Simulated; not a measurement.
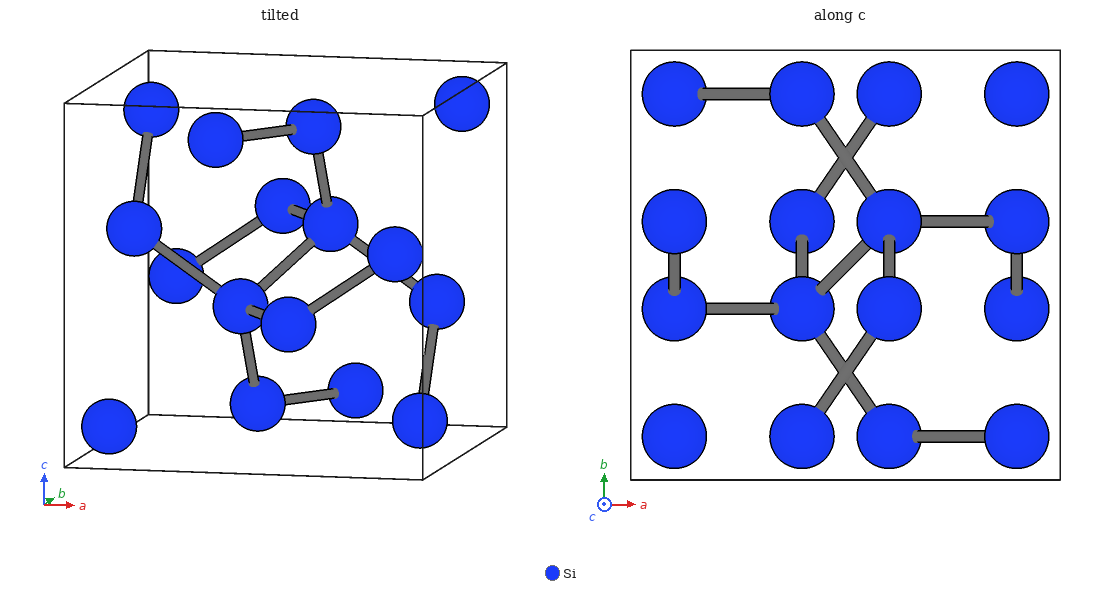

View slightly off an axis and along the c axis, drawn as a ball-and-stick model. The parallelepiped is the conventional unit cell.

Connected in the drawing: Si–Si up to 2.58 Å (cut-off distances).

The composition is Si.

Describe the environment of the Si atoms.

Answer. Four Si in a distorted tetrahedral arrangement.

Does the bonding give isolated units, chains, sheets or a framework?

Answer. The bonds build a three-dimensional framework.

Origin of the cell: a structure as deposited in the Crystallography Open Database. What is shown is the relaxed result from DFT PBE, scalar-relativistic, plane waves, PAW.

The PBE cell relaxation behind this (8 atoms in its input) took 7.4 s (wall time) on 2 threads of Intel Xeon at 2.7 GHz, with a peak memory of 0.39 GiB. The host was shared, and the program was a development build.
